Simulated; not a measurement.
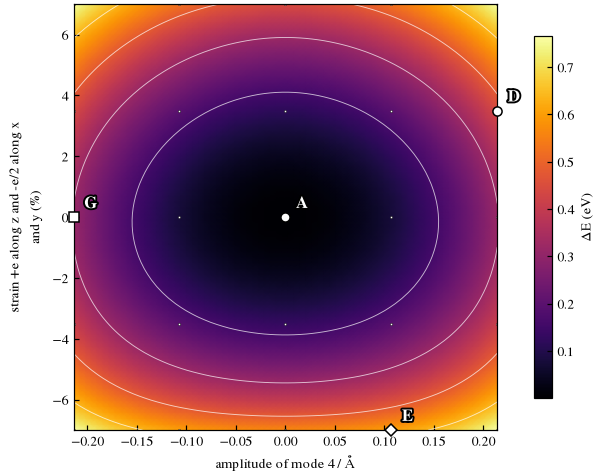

BP (P6_3mc, No. 186; 4 atoms in the cell). The energy is mapped over a normal mode and a strain (zone-centre modes of the 4-atom cell of this scan) (x along [1 0 0], y along [1 2 0], z along [0 0 1] of the conventional cell). First axis: amplitude of mode 4 (210 cm⁻¹), largest displacement in the unstrained cell. Second axis: strain +e along z and -e/2 along x and y. Nothing is relaxed (the pattern is fixed in fractional coordinates). The scan uses a 5 × 5 grid; 15 points were computed and 10 follow by symmetry. Points are written as (first, second). Energies: eV per cell, counted from the lowest grid point. These are results of DFT PBEsol, scalar-relativistic, plane waves, PAW, not measurements. Settings: cutoff 520 eV, k-mesh 12×12×6 in the order of the run's cell vectors, gaussian smearing 0.05 eV, no spin polarisation.

Drawn: a smooth colour map with a few white contour lines, dots at the grid points, lettered points. Between grid points the surface is interpolated.

> Rank the lettered points by energy, lowest first.

A (0.00 eV), G (0.32 eV), D (0.44 eV), E (0.60 eV).

Timing: the run behind this (4 atoms in its input) took 3.2 min on one thread of Intel Xeon Platinum 8488C (Sapphire Rapids). Command: `dft run input.yaml --threads 1 --pin off --max-ram 2048MiB --backend cpu --events-out ev --progress --plain --runs-dir out`. The host was shared, so the time is rough. The program was a development build.
